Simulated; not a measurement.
**Geometry relaxation, with input and output: CsBrF6 (part 3 of 3)**

CsBrF6 (R-3, 8 atoms in the cell); DFT LDA, scalar-relativistic, plane waves, PAW, no spin polarisation; cutoff 420 eV, 6×6×6 k-mesh, Gaussian smearing of 0.02 eV. The structure derives from an entry of the Crystallography Open Database.

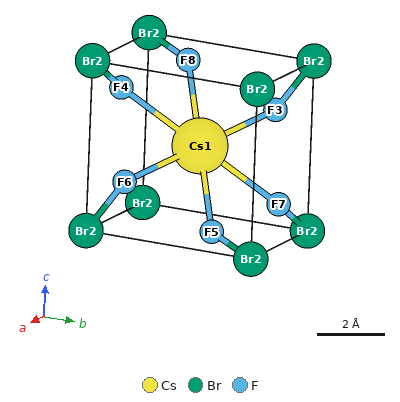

**Figure 1.** The geometry at step 7 of the log (ball-and-stick view of the cell of the calculation, seen slightly off an axis; atoms are numbered from 1 in the order of the input).

Output, continued
```
  k-point 2: bands = ["-21.8144", "-19.7742", "-19.6774", "-19.6381", "-19.1661", "-19.1494", "-15.6222", "-13.1230", "-5.3726", "-5.3102", "-5.2284", "-3.0047", "-2.9127", "-2.7453", "-1.9347", "-1.4909", "-1.4680", "-1.3317", "-1.0049", "-0.6804", "-0.6291", "-0.5065", "-0.3501", "-0.2488", "-0.0667", "0.0851", "0.1958", "0.2713", "1.5449", "5.7164", "5.8016", "5.9906", "10.6194", "11.3395", "11.5375", "12.4710", "12.6318"]
  k-point 39: bands = ["-21.7174", "-19.7931", "-19.6953", "-19.6953", "-19.1939", "-19.1939", "-15.6377", "-13.0459", "-5.2865", "-5.1464", "-5.1464", "-3.3700", "-3.2135", "-3.2135", "-1.1986", "-1.1986", "-1.0260", "-1.0260", "-0.8950", "-0.8950", "-0.7915", "-0.7721", "-0.3645", "-0.3645", "-0.2535", "0.0803", "0.2139", "0.2139", "1.4443", "5.8707", "5.9488", "5.9488", "11.3149", "11.3149", "12.2586", "13.3058", "13.3058"]
--- Relaxed structure (9 steps of the walk, 9 accepted, 3 SCFs on fresh bases) ---
  F+E_penalty+E_count = -12956.96639273 eV   max|allowed force component| = 5.431e-4 eV/Å   (the final SCF, on the basis selected at the relaxed cell)
  cell:  # Å, volume = 128.0832 Å³
    - [3.7959215692952957, 2.1915763398392327, 2.5660618158691384]
    - [-3.7959215692952957, 2.1915763398392327, 2.5660618158691384]
    - [-3.1676481795923896e-18, -4.383152679726805, 2.566061815827854]
  atoms:
    - { symbol: Cs, position: [0.5, 0.5, 0.5] }
    - { symbol: Br, position: [-1.0661290571936341e-19, -7.881051370774831e-20, 5.777315133711798e-20] }
    - { symbol: F, position: [0.07701490319655019, 0.8069968046350882, 0.6883305632017208] }
    - { symbol: F, position: [0.6883305632017208, 0.07701490319655002, 0.8069968046350882] }
    - { symbol: F, position: [0.8069968046350884, 0.688330563201721, 0.07701490319655013] }
    - { symbol: F, position: [0.9229850968034499, 0.19300319536491178, 0.3116694367982792] }
    - { symbol: F, position: [0.31166943679827924, 0.9229850968034501, 0.19300319536491173] }
    - { symbol: F, position: [0.19300319536491184, 0.3116694367982793, 0.9229850968034503] }
```

Trajectory as extended XYZ (Å, eV, eV/Å), 12 frames, from step=1 to step=12
```
8
Lattice="3.8997 2.2515 2.6542 -3.8997 2.2515 2.6542 0.0000 -4.5030 2.6542" Properties=species:S:1:pos:R:3:forces:R:3 step=1 energy=-12956.88873 pressure_GPa=0.14
Cs    0.0000    0.0000    3.9813    0.0000   0.0000   0.0000
Br    0.0000    0.0000    0.0000    0.0000   0.0000   0.0000
F    -2.8510   -1.1746    4.2226    0.2271   0.2073  -0.2396
F     2.4428   -1.8818    4.2226   -0.2931   0.0931  -0.2396
F     0.4083    3.0564    4.2226    0.0660  -0.3004  -0.2396
F     2.8510    1.1746    3.7401   -0.2271  -0.2073   0.2396
F    -2.4428    1.8818    3.7401    0.2931  -0.0931   0.2396
F    -0.4083   -3.0564    3.7401   -0.0660   0.3004   0.2396
8
Lattice="3.7869 2.1864 2.5709 -3.7869 2.1864 2.5709 0.0000 -4.3728 2.5709" Properties=species:S:1:pos:R:3:forces:R:3 step=2 energy=-12956.99678 pressure_GPa=1.40
Cs    0.0000    0.0000    3.8564    0.0000   0.0000   0.0000
Br    0.0000    0.0000    0.0000    0.0000   0.0000   0.0000
F    -2.7317   -1.1095    4.0497    0.0597   0.0872  -0.0940
F     2.3268   -1.8110    4.0497   -0.1053   0.0081  -0.0940
F     0.4050    2.9205    4.0497    0.0457  -0.0953  -0.0940
F     2.7317    1.1095    3.6630   -0.0597  -0.0872   0.0940
F    -2.3268    1.8110    3.6630    0.1053  -0.0081   0.0940
F    -0.4050   -2.9205    3.6630   -0.0457   0.0953   0.0940
8
Lattice="3.8255 2.2087 2.5896 -3.8255 2.2087 2.5896 0.0000 -4.4173 2.5896" Properties=species:S:1:pos:R:3:forces:R:3 step=3 energy=-12956.98976 pressure_GPa=0.33
Cs    0.0000    0.0000    3.8844    0.0000   0.0000   0.0000
Br    0.0000    0.0000    0.0000    0.0000   0.0000   0.0000
F    -2.7734   -1.1255    4.0836    0.0402   0.0462  -0.0503
F     2.3614   -1.8391    4.0836   -0.0601   0.0117  -0.0503
F     0.4120    2.9646    4.0836    0.0199  -0.0579  -0.0503
F     2.7734    1.1255    3.6851   -0.0402  -0.0462   0.0503
F    -2.3614    1.8391    3.6851    0.0601  -0.0117   0.0503
F    -0.4120   -2.9646    3.6851   -0.0199   0.0579   0.0503
8
Lattice="3.8262 2.2091 2.5880 -3.8262 2.2091 2.5880 0.0000 -4.4181 2.5880" Properties=species:S:1:pos:R:3:forces:R:3 step=4 energy=-12956.99086 pressure_GPa=0.04
Cs    0.0000    0.0000    3.8820    0.0000   0.0000   0.0000
Br    0.0000    0.0000    0.0000    0.0000   0.0000   0.0000
F    -2.7754   -1.1220    4.0779    0.0043   0.0084  -0.0083
F     2.3593   -1.8426    4.0779   -0.0094  -0.0005  -0.0083
F     0.4160    2.9645    4.0779    0.0052  -0.0079  -0.0083
F     2.7754    1.1220    3.6860   -0.0043  -0.0084   0.0083
F    -2.3593    1.8426    3.6860    0.0094   0.0005   0.0083
F    -0.4160   -2.9645    3.6860   -0.0052   0.0079   0.0083
8
Lattice="3.8247 2.2082 2.5873 -3.8247 2.2082 2.5873 0.0000 -4.4163 2.5873" Properties=species:S:1:pos:R:3:forces:R:3 step=5 energy=-12956.99169 pressure_GPa=0.01
Cs    0.0000    0.0000    3.8809    0.0000   0.0000   0.0000
Br    0.0000    0.0000    0.0000    0.0000   0.0000   0.0000
F    -2.7787   -1.1159    4.0763    0.0006   0.0025  -0.0030
F     2.3557   -1.8484    4.0763   -0.0024  -0.0007  -0.0030
F     0.4229    2.9643    4.0763    0.0018  -0.0018  -0.0030
F     2.7787    1.1159    3.6855   -0.0006  -0.0025   0.0030
F    -2.3557    1.8484    3.6855    0.0024   0.0007   0.0030
F    -0.4229   -2.9643    3.6855   -0.0018   0.0018   0.0030
8
Lattice="3.8232 2.2073 2.5869 -3.8232 2.2073 2.5869 0.0000 -4.4147 2.5869" Properties=species:S:1:pos:R:3:forces:R:3 step=6 energy=-12956.99232 pressure_GPa=-0.00
Cs    0.0000    0.0000    3.8803    0.0000   0.0000   0.0000
Br    0.0000    0.0000    0.0000    0.0000   0.0000   0.0000
F    -2.7813   -1.1111    4.0752   -0.0004  -0.0005   0.0004
F     2.3529   -1.8531    4.0752    0.0006   0.0000   0.0004
F     0.4284    2.9642    4.0752   -0.0003   0.0006   0.0004
F     2.7813    1.1111    3.6854    0.0004   0.0005  -0.0004
F    -2.3529    1.8531    3.6854   -0.0006   0.0000  -0.0004
F    -0.4284   -2.9642    3.6854    0.0003  -0.0006  -0.0004
8
Lattice="3.8232 2.2073 2.5869 -3.8232 2.2073 2.5869 0.0000 -4.4147 2.5869" Properties=species:S:1:pos:R:3:forces:R:3 step=7 energy=-12956.96218 pressure_GPa=-0.45
Cs    0.0000    0.0000    3.8803    0.0000   0.0000   0.0000
Br    0.0000    0.0000    0.0000    0.0000   0.0000   0.0000
F    -2.7813   -1.1111    4.0752   -0.0007  -0.0011   0.0010
F     2.3529   -1.8531    4.0752    0.0013  -0.0001   0.0010
F     0.4284    2.9642    4.0752   -0.0006   0.0012   0.0010
F     2.7813    1.1111    3.6854    0.0007   0.0011  -0.0010
F    -2.3529    1.8531    3.6854   -0.0013   0.0001  -0.0010
F    -0.4284   -2.9642    3.6854    0.0006  -0.0012  -0.0010
8
Lattice="3.7995 2.1937 2.5695 -3.7995 2.1937 2.5695 0.0000 -4.3873 2.5695" Properties=species:S:1:pos:R:3:forces:R:3 step=8 energy=-12956.97770 pressure_GPa=-0.03
Cs    0.0000    0.0000    3.8543    0.0000   0.0000   0.0000
Br    0.0000    0.0000    0.0000    0.0000   0.0000   0.0000
F    -2.7754   -1.0804    4.0416   -0.0026  -0.0048   0.0024
F     2.3233   -1.8634    4.0416    0.0054   0.0001   0.0024
F     0.4520    2.9438    4.0416   -0.0028   0.0046   0.0024
F     2.7754    1.0804    3.6670    0.0026   0.0048  -0.0024
F    -2.3233    1.8634    3.6670   -0.0054  -0.0001  -0.0024
F    -0.4520   -2.9438    3.6670    0.0028  -0.0046  -0.0024
8
Lattice="3.8005 2.1942 2.5690 -3.8005 2.1942 2.5690 0.0000 -4.3884 2.5690" Properties=species:S:1:pos:R:3:forces:R:3 step=9 energy=-12956.97753 pressure_GPa=0.01
Cs    0.0000    0.0000    3.8535    0.0000   0.0000   0.0000
Br    0.0000    0.0000    0.0000    0.0000   0.0000   0.0000
F    -2.7727   -1.0850    4.0404    0.0006   0.0014  -0.0006
F     2.3260   -1.8587    4.0404   -0.0015  -0.0002  -0.0006
F     0.4467    2.9437    4.0404    0.0009  -0.0012  -0.0006
F     2.7727    1.0850    3.6667   -0.0006  -0.0014   0.0006
F    -2.3260    1.8587    3.6667    0.0015   0.0002   0.0006
F    -0.4467   -2.9437    3.6667   -0.0009   0.0012   0.0006
8
Lattice="3.8005 2.1942 2.5690 -3.8005 2.1942 2.5690 0.0000 -4.3884 2.5690" Properties=species:S:1:pos:R:3:forces:R:3 step=10 energy=-12956.96625 pressure_GPa=-0.09
Cs    0.0000    0.0000    3.8535    0.0000   0.0000   0.0000
Br    0.0000    0.0000    0.0000    0.0000   0.0000   0.0000
F    -2.7727   -1.0850    4.0404    0.0005   0.0013  -0.0005
F     2.3260   -1.8587    4.0404   -0.0014  -0.0002  -0.0005
F     0.4467    2.9437    4.0404    0.0009  -0.0011  -0.0005
F     2.7727    1.0850    3.6667   -0.0005  -0.0013   0.0005
F    -2.3260    1.8587    3.6667    0.0014   0.0002   0.0005
F    -0.4467   -2.9437    3.6667   -0.0009   0.0011   0.0005
8
Lattice="3.7959 2.1916 2.5661 -3.7959 2.1916 2.5661 0.0000 -4.3832 2.5661" Properties=species:S:1:pos:R:3:forces:R:3 step=11 energy=-12956.96872 pressure_GPa=-0.01
Cs    0.0000    0.0000    3.8491    0.0000   0.0000   0.0000
Br    0.0000    0.0000    0.0000    0.0000   0.0000   0.0000
F    -2.7710   -1.0797    4.0347   -0.0005   0.0003  -0.0002
F     2.3205   -1.8599    4.0347    0.0000  -0.0005  -0.0002
F     0.4504    2.9396    4.0347    0.0005   0.0002  -0.0002
F     2.7710    1.0797    3.6635    0.0005  -0.0003   0.0002
F    -2.3205    1.8599    3.6635    0.0000   0.0005   0.0002
F    -0.4504   -2.9396    3.6635   -0.0005  -0.0002   0.0002
8
Lattice="3.7959 2.1916 2.5661 -3.7959 2.1916 2.5661 0.0000 -4.3832 2.5661" Properties=species:S:1:pos:R:3:forces:R:3 step=12 energy=-12956.96639 pressure_GPa=-0.02
Cs    0.0000    0.0000    3.8491    0.0000   0.0000   0.0000
Br    0.0000    0.0000    0.0000    0.0000   0.0000   0.0000
F    -2.7710   -1.0797    4.0347   -0.0005   0.0003  -0.0001
F     2.3205   -1.8599    4.0347    0.0000  -0.0005  -0.0001
F     0.4504    2.9396    4.0347    0.0005   0.0003  -0.0001
F     2.7710    1.0797    3.6635    0.0005  -0.0003   0.0001
F    -2.3205    1.8599    3.6635    0.0000   0.0005   0.0001
F    -0.4504   -2.9396    3.6635   -0.0005  -0.0003   0.0001
```

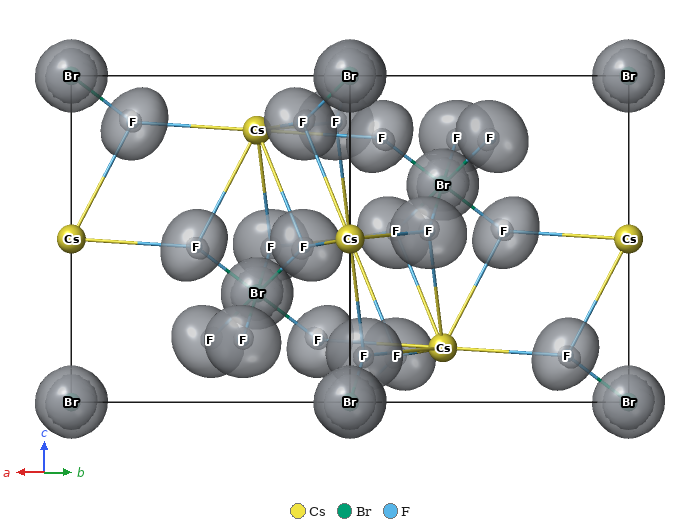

**Figure 2.** Isosurface of the electron localisation function at 0.65 (grey), seen along [110]. Only the valence region is drawn (cores and ρ < 0.01 e/Å³ removed). Sticks mark near contacts. The outline is the cell set on symmetry axes. Along the contacts the grid gives the following. Br–F (1.87 Å): the ELF peaks at about 0.80 between the atoms. Cs–F (2.98 Å): the ELF is about 0.20 at the midpoint and 0.05 at its lowest between the atoms, which marks ionic bonding with no shared pair. The plotted fields are those of the smooth pseudo-waves, so they aren't physical inside the PAW spheres.

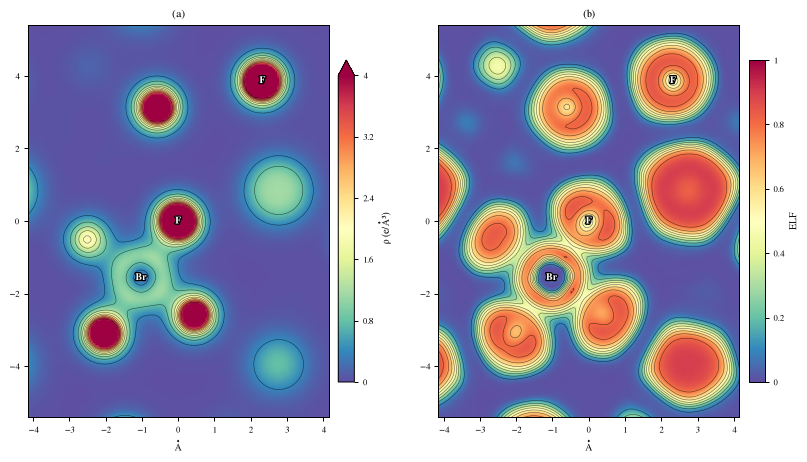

**Figure 3.** (a) valence electron density; (b) electron localisation function on the (011) plane of the conventional cell. The section cuts through Br and F sites. Br–F (1.87 Å): the density is about 0.99 e/Å³ at the midpoint; the ELF peaks at about 0.80 between the atoms. Away from the nuclei the density in this plane falls to 0.01 e/Å³ at its lowest.

This output came from the following input.

The input
```yaml
crystal:
  lattice:
    - [3.8996722729, 2.2514768365, 2.6542300613]
    - [-3.8996722729, 2.2514768365, 2.6542300613]
    - [0.0, -4.5029536731, 2.6542300613]
  atoms:
    - { symbol: Cs, position: [0.5, 0.5, 0.5] }
    - { symbol: Br, position: [0.0, 0.0, 0.0] }
    - { symbol: F, position: [0.0778, 0.8089, 0.7042] }
    - { symbol: F, position: [0.7042, 0.0778, 0.8089] }
    - { symbol: F, position: [0.8089, 0.7042, 0.0778] }
    - { symbol: F, position: [0.9222, 0.1911, 0.2958] }
    - { symbol: F, position: [0.2958, 0.9222, 0.1911] }
    - { symbol: F, position: [0.1911, 0.2958, 0.9222] }
basis:
  ecutwfc: 420
kpoints:
  mp_grid: { grid: [6, 6, 6] }
hamiltonian:
  xc: lda
scf:
  occupations: { method: gaussian, width: 0.02 }
output:
  forces: true
  stress: true
  eigenvalues: true
  write_density: true
  write_potential: true
  elf: true
  volumetric_format: npy
relax:
  adjacent_minimum: "off"
  f_tol: 0.005
  max_steps: 80
  cell: { stress_tol: 0.05 }
```

Run as:
```bash
dft run input.yaml --threads 2 --pin off --max-ram 5120MiB --backend cpu --events-out ev --progress --plain --runs-dir out
```

Summary

```csv
quantity,value
outcome,converged
space group (tolerance 0.01 Å),R-3 (148)
electrons treated,58
free energy,−12956.9664 eV
Fermi energy,3.634 eV
gap on the k-point mesh,4.03 eV
pressure,−0.02 GPa
final volume,128.08 Å³
largest force (length of the vector) at the end,0.001 eV/Å
final cell,"a = 5.079 Å, b = 5.079 Å, c = 5.079 Å, α = 96.73°, β = 96.73°, γ = 96.73°"
hardware,"2 threads of Arm Neoverse V1, 24 GiB of memory available, shared host"
wall time,85 s (CPU time 2.8 min)
peak memory,0.49 GiB
```
